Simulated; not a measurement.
KClO4: several calculations on one system

## 1. Relaxation

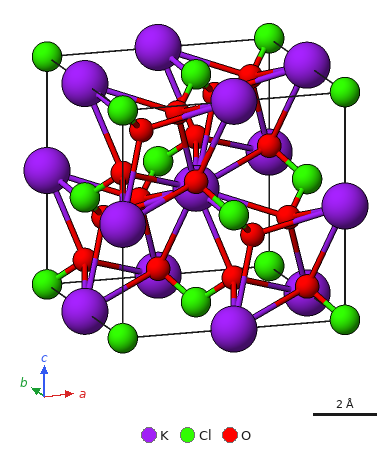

A crystal of KClO₄ (set up in F-43m), before the relaxation. A ball-and-stick model of the conventional cell (4 times the calculation's cell), seen slightly off an axis. Lengths and directions refer to the drawn axes.

Case: the database's cell, atoms relaxed.

The calculation used an electronic-structure code, DFT r2SCAN, scalar-relativistic, plane waves, PAW.

Input
```yaml
crystal:
  lattice:
    - [0.0, 3.735, 3.735]
    - [3.735, 0.0, 3.735]
    - [3.735, 3.735, 0.0]
  atoms:
    - { symbol: K, position: [0.5, 0.5, 0.5] }
    - { symbol: Cl, position: [0.0, 0.0, 0.0] }
    - { symbol: O, position: [0.127, 0.127, 0.127] }
    - { symbol: O, position: [0.619, 0.127, 0.127] }
    - { symbol: O, position: [0.127, 0.127, 0.619] }
    - { symbol: O, position: [0.127, 0.619, 0.127] }
basis:
  ecutwfc: 500
kpoints:
  mp_grid: { grid: [6, 6, 6] }
hamiltonian:
  xc: r2scan
scf:
  occupations: { method: gaussian, width: 0.02 }
output:
  forces: true
  stress: true
  eigenvalues: true
relax:
  adjacent_minimum: "off"
  f_tol: 0.01
  max_steps: 40
```

Launched with:
```bash
dft run input.yaml --threads 1 --pin off --max-ram 2560MiB --backend cpu --events-out ev --progress --plain --runs-dir out
```

What does the optimiser find from here?

Answer. The energy falls by 419 meV per atom in 4 accepted moves (5 points after the start). Largest force component: 3 eV/Å at the start, 0.0009 eV/Å at the end. 1 step only repeated the SCF at the same geometry. The largest moves, 0.19 Å, are those of O3, O4, O5 and O6. O3 goes along [−1 1 −1]. K and Cl stay in place. The cell stays as it was. Some distances before and after: Cl2–O3 1.643 → 1.450 Å, K1–O3 3.092 → 3.130 Å. Among the angles between lasting bonds that change: K1–O4–Cl2 99.6° → 103.0°, K1–O4–K1 117.3° → 115.1°. The space group stays F-43m (No. 216). The run took 67 s on 1 thread of Arm Neoverse V1 (shared host), peak memory 0.62 GiB.

After the run, drawn alike:

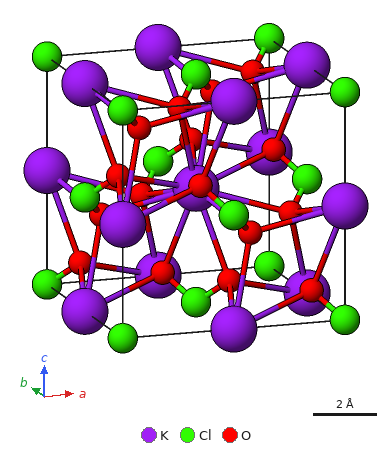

## 2. Relaxation

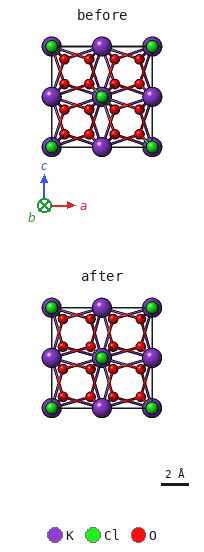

The structure of solid KClO₄ (set up in F-43m) (coarse preliminary run) before (top) and after (bottom) a relaxation, at one scale.

Style: ball-and-stick. Shown: the conventional cell (4 times the calculation's cell), along the b axis. Lengths and directions refer to the drawn axes.

Theory: DFT r2SCAN, scalar-relativistic, plane waves, PAW.

The input:
```yaml
crystal:
  lattice:
    - [0.0, 3.735, 3.735]
    - [3.735, 0.0, 3.735]
    - [3.735, 3.735, 0.0]
  atoms:
    - { symbol: K, position: [0.5, 0.5, 0.5] }
    - { symbol: Cl, position: [0.0, 0.0, 0.0] }
    - { symbol: O, position: [0.127, 0.127, 0.127] }
    - { symbol: O, position: [0.619, 0.127, 0.127] }
    - { symbol: O, position: [0.127, 0.127, 0.619] }
    - { symbol: O, position: [0.127, 0.619, 0.127] }
basis:
  ecutwfc: 500
kpoints:
  mp_grid: { grid: [6, 6, 6] }
hamiltonian:
  xc: r2scan
scf:
  occupations: { method: gaussian, width: 0.1 }
output:
  forces: true
  stress: true
  eigenvalues: true
relax:
  adjacent_minimum: "off"
  f_tol: 0.05
  max_steps: 80
  cell: { stress_tol: 0.5 }
```

Run as
```bash
dft run input.yaml --threads 1 --pin off --max-ram 2560MiB --backend cpu --events-out ev --progress --plain --runs-dir out
```

### Describe what moved and what it gained.

Over 4 accepted moves (6 points after the start) the energy falls by 2.516 eV per cell of the calculation. Largest force component: 3 eV/Å at the start, 0.0027 eV/Å at the end. The pressure goes from −14.67 to 0.06 GPa. The line search rejected the trial step at point 2 of the run, counted from 0. At 1 point the geometry stayed and the basis and grid were re-selected for the new cell (energy shift of 0.3 meV per cell of the calculation at most each time). The largest moves relative to the cell, 0.19 Å, are those of O3, O4, O5 and O6. O5 goes along [1 1 1]. Cl and K stay in place. The volume changes by −0.7 %, with a = b = c 7.470 → 7.452 Å (−0.2 %). Near-neighbour distances that change, for instance: Cl2–O3 1.643 → 1.450 Å, K1–O3 3.092 → 3.122 Å. Among the angles between lasting bonds that change: K1–O4–Cl2 99.6° → 103.0°, K1–O4–K1 117.3° → 115.1°. The space group stays F-43m (No. 216).

## 3. A change

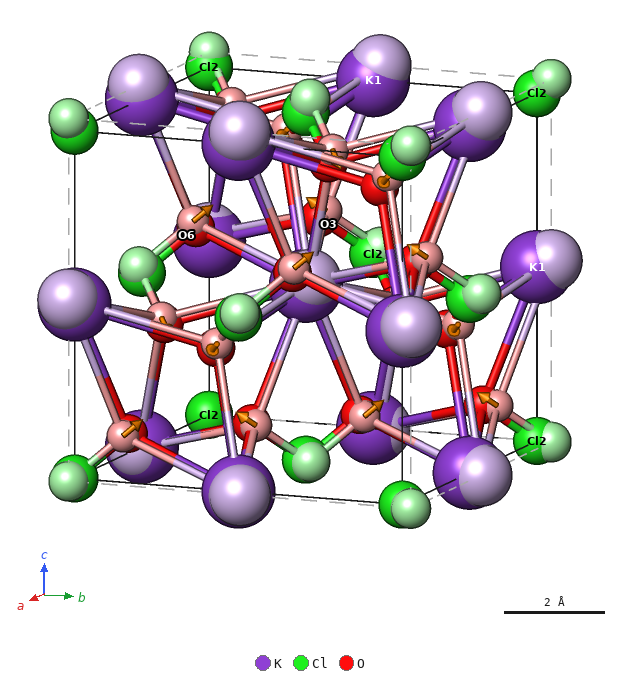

Solid KClO$_{4}$ (set up in F-43m), drawn pale, and a changed version of it, drawn solid. The orange arrows show how the atoms are displaced (without the part that the change of the cell carries along), magnified 10 times. The picture is a ball-and-stick view of the conventional cell (4 times the calculation's cell), seen slightly off an axis. Lengths and directions refer to the drawn axes.

These are results of DFT r2SCAN, scalar-relativistic, plane waves, PAW, not measurements. (plane-wave cutoff 500 eV; k-point mesh 6 × 6 × 6; occupations gaussian; smearing width 0.02 eV; no spin polarisation)

Describe the change and its computed effect.

Answer. The volume is changed by −12.0 %. The atoms are relaxed in that cell. The volume changes by −12.0 %, with a = b = c 7.458 → 7.147 Å (−4.2 %). The largest moves relative to the cell, 0.055 Å, are those of O atoms. K and Cl stay in place. Among the bonded contacts that change: K–O 3.125 → 2.982 Å, Cl–O 1.450 → 1.444 Å. The space group stays F-43m (No. 216). The energy rises by 19.9 meV per atom. Pressure: 0.0 GPa before, 3.6 GPa after.
